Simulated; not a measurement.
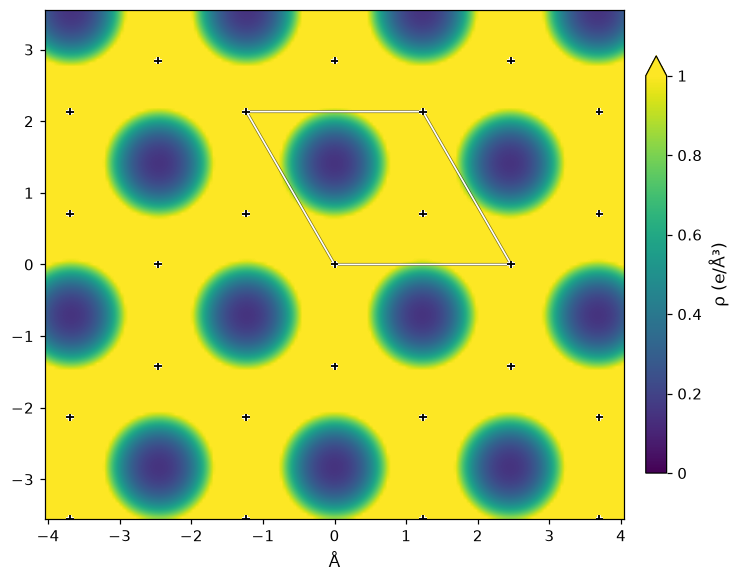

The valence charge density (pseudo) on a plane through atoms (crosses mark nuclei in the plane).

These are results of DFT PBE+D3(BJ), scalar-relativistic, plane waves, PAW, not measurements.

Candidates:
A. C, a = 2.46 Å, b = 2.46 Å, c = 6.74 Å, α = 90.00°, β = 90.00°, γ = 120.00°. Space group P6₃/mmc; a cell that goes back to a database of computed crystals (as listed there, or changed since), not necessarily the ambient phase.
B. ZrS$_{2}$ (slab), a = 3.64 Å, b = 3.64 Å, c = 54.72 Å, α = 90.00°, β = 90.00°, γ = 120.00°. 

Q: Which candidate gave the map?

A: Candidate A: C on the (001) plane of the conventional cell, which holds C. C–C (1.42 Å): ρ is about 2 e/Å³ halfway.

Time and hardware: of two timed runs behind this (inputs of 4 to 9 atoms), the shorter took 59 s of wall time and the longer 68 s, on 1 to 2 threads of Arm Neoverse V1. The hosts were shared, and the program was a development build.
